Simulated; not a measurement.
HfS2: several calculations on one system

## 1. Relaxation

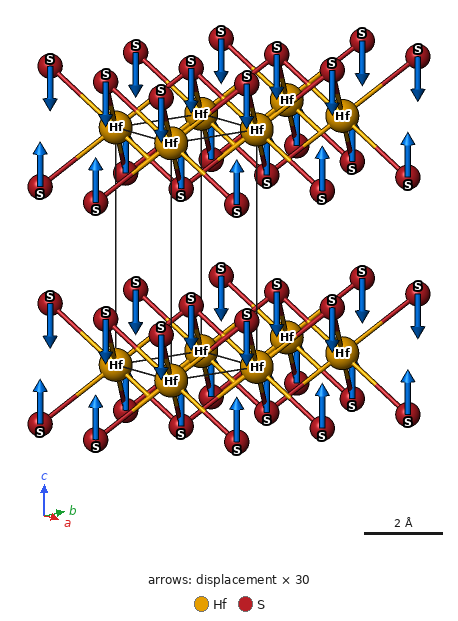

A relaxation of crystalline HfS2 (set up in P-3m1). The starting structure is drawn; blue arrows show the displacements (the part carried along by the change of the cell is left out), magnified 30 times.

Style: ball-and-stick. Shown: the cell of the calculation, repeated 1 × 2 × 1 with one cell outlined, slightly off an axis.

Case: volume × 1.03, shape and atoms relaxed.

These are results of DFT r2SCAN, scalar-relativistic, plane waves, PAW, not measurements.

Input file:
```yaml
crystal:
  lattice:
    - [3.683640343, 0.0, 0.0]
    - [-1.8418201715, 3.1901261154, 0.0]
    - [0.0, 0.0, 6.1953580534]
  atoms:
    - { symbol: Hf, position: [0.0, 0.0, 0.0] }
    - { symbol: S, position: [0.6666666667, 0.3333333333, 0.7664505459] }
    - { symbol: S, position: [0.3333333333, 0.6666666667, 0.2335494541] }
basis:
  ecutwfc: 500
kpoints:
  mp_grid: { grid: [12, 12, 6] }
hamiltonian:
  xc: r2scan
scf:
  occupations: { method: gaussian, width: 0.02 }
output:
  forces: true
  stress: true
  eigenvalues: true
relax:
  adjacent_minimum: "off"
  f_tol: 0.01
  max_steps: 30
  cell: { stress_tol: 0.1, fix: [volume] }
```

Command:
```bash
dft run input.yaml --threads 1 --pin off --max-ram 2560MiB --backend cpu --events-out ev --progress --plain --runs-dir out
```

Atoms of which element are displaced furthest, and by how much?

Sulfur: up to 0.040 Å, against 0.000 Å for hafnium.

What did the optimiser do to the structure, and how much energy did it gain?

The largest moves relative to the cell, 0.040 Å, are those of S2 and S3. S2 goes along +c. Hf stays in place. The drawn cell changes at constant volume: a = b 3.684 → 3.654 Å (−0.8 %), c 6.195 → 6.297 Å (+1.6 %). Some distances before and after: Hf1–S2 2.572 → 2.549 Å. The space group stays P-3m1 (No. 164). After 2 accepted moves (4 points after the start) the energy has fallen by 5.3 meV per atom. The largest force component goes from 0.36 to 0.0052 eV/Å. Pressure: −2.70 GPa at the start and −0.31 GPa at the end. The line search rejected the trial step at point 1 of the run, counted from 0. The SCF was repeated once at an unchanged geometry on a basis and grid sized afresh for the cell, which shifted the energy by less than 0.05 meV per atom at most.

## 2. Relaxation

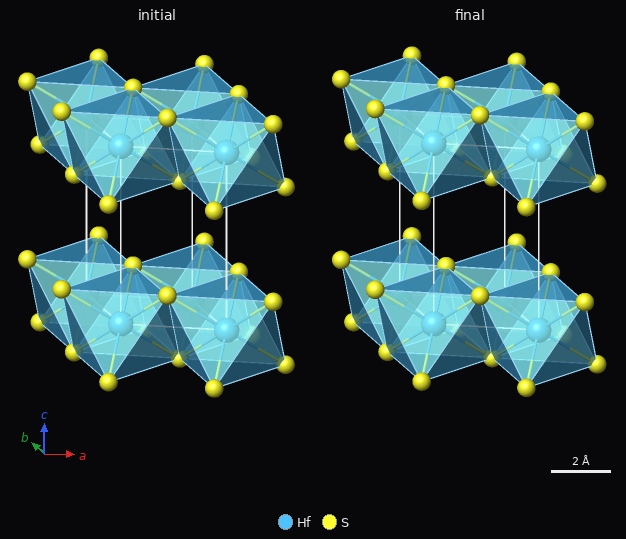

The structure of a crystal of HfS$_{2}$ (set up in P-3m1) before (left) and after (right) a relaxation, at one scale.

A polyhedral model of the cell of the calculation, seen slightly off an axis.

Case: volume × 1.06, shape and atoms relaxed.

All numbers below come from DFT r2SCAN, scalar-relativistic, plane waves, PAW. (plane-wave cutoff 500 eV; k-point mesh 12 × 12 × 6; occupations gaussian; smearing width 0.02 eV; no spin polarisation; cell relaxed at fixed volume; force threshold 0.01 eV/Å; at most 30 steps)

What changed between the two?

Answer. Over 2 accepted moves (4 points after the start) the energy falls by 5.2 meV per atom. The largest force component goes from 0.34 to 0.0085 eV/Å. The pressure goes from −2.83 to −0.46 GPa. The line search rejected the trial step at point 1 of the run, counted from 0. At 1 point the geometry stayed and the basis and grid were re-selected for the new cell (energy shift of less than 0.05 meV per atom at most each time). The largest moves relative to the cell, 0.040 Å, are those of S atoms. Hf stays in place. The drawn cell changes at constant volume: a = b 3.689 → 3.657 Å (−0.9 %), c 6.358 → 6.467 Å (+1.7 %). Among the contacts that change: Hf–S 2.574 → 2.550 Å. The space group stays P-3m1 (No. 164). The run took 110 s on 1 thread of Arm Neoverse V1 (shared host), peak memory 0.62 GiB.

## 3. A change

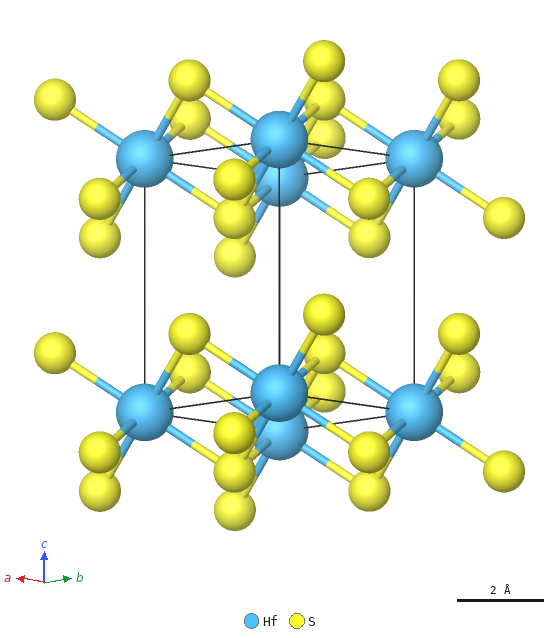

This is a crystal of HfS₂ (set up in P-3m1). The picture is a ball-and-stick view of the cell of the calculation, seen from a free direction.

Computed with DFT r2SCAN, scalar-relativistic, plane waves, PAW. (plane-wave cutoff 500 eV; k-point mesh 12 × 12 × 6; occupations gaussian; smearing width 0.02 eV; no spin polarisation)

Change: The volume is changed by +3.0 %. The cell's shape and the atoms are relaxed at that volume.

### What does the calculation give for the changed structure?

The energy changes by less than 1 meV per atom. Pressure: 0.0 GPa before, −0.3 GPa after. The drawn cell changes as follows: a = b 3.648 → 3.654 Å (+0.2 %), c 6.135 → 6.297 Å (+2.6 %); the volume changes by +3.0 %. The largest moves relative to the cell, 0.040 Å, are those of S atoms. Hf stays in place. The space group stays P-3m1 (No. 164).

Drawn alike, the variant:

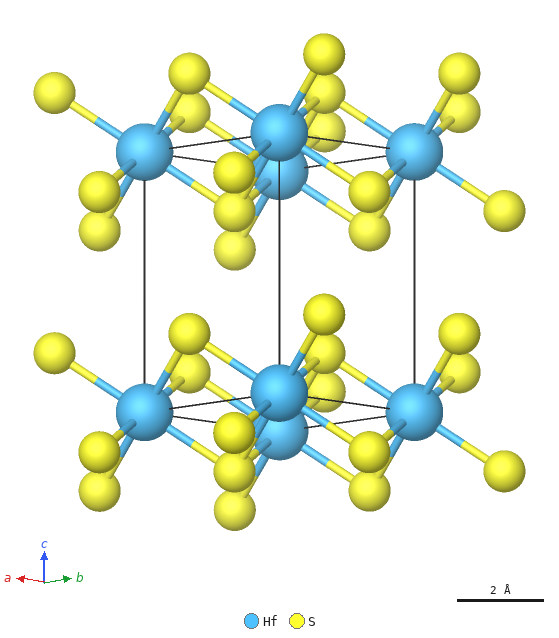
